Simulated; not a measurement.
# RbCl: the cost of one run

Program: an electronic-structure code. Level of theory: DFT PBEsol, frozen-core PAW, scalar-relativistic unless said. These are calculated values, not measurements.

7 further runs of the same task are left out: 7 set aside as unsound or not needed.

## (1) The structure to begin with

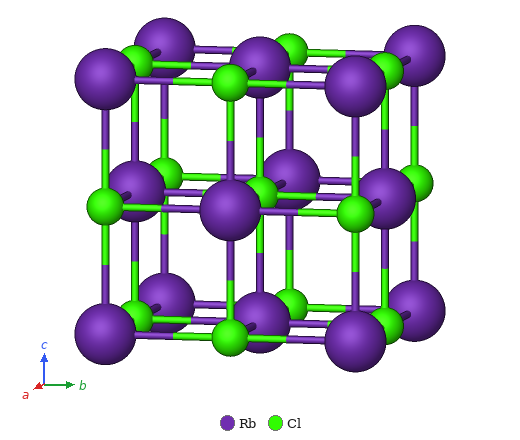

Start, viewed slightly off an axis; rubidium purple, chlorine green. Atoms on the faces are drawn again on the opposite ones. The cell drawn here is the conventional one.

Structure file:

```cif
data_structure
_symmetry_space_group_name_H-M 'P 1'
_symmetry_Int_Tables_number 1
_cell_length_a 4.6301
_cell_length_b 4.6301
_cell_length_c 4.6301
_cell_angle_alpha 60.000
_cell_angle_beta 60.000
_cell_angle_gamma 90.000
_cell_volume 70.19
loop_
_atom_site_label
_atom_site_type_symbol
_atom_site_fract_x
_atom_site_fract_y
_atom_site_fract_z
_atom_site_occupancy
Rb1 Rb 0.00000 0.00000 0.00000 1
Cl1 Cl 0.50000 0.50000 0.00000 1
```

Cartesian axes are those of the input's lattice vectors. The structure goes back to a database entry.

## (2) Cell and atoms relaxed, PAW

The input, input.yaml:

```yaml
crystal:
  lattice:
    - [3.274, 3.274, 0.0]
    - [-3.274, 3.274, 0.0]
    - [0.0, 3.274, 3.274]
  atoms:
    - { symbol: Rb, position: [0.0, 0.0, 0.0] }
    - { symbol: Cl, position: [0.5, 0.5, 0.0] }
kpoints:
  mp_grid: { grid: [10, 10, 10] }
scf:
  occupations: { method: fermi_dirac, width: 0.08 }
hamiltonian:
  xc: pbesol
  pseudopotentials: { kind: paw }
relax:
  f_tol: 0.002
  max_steps: 80
  cell: {}
output:
  forces: true
  stress: true
```

Run with:

```bash
$ dft run input.yaml --threads 1 --pin off --max-ram 3072MiB --backend cpu --events-out ev --progress --plain --runs-dir out
```

**Question.** How long does this run take on 1 thread of Arm Neoverse V2, shared host, and how much memory does it need?

About 4.2 s, with a peak of 0.34 GiB.
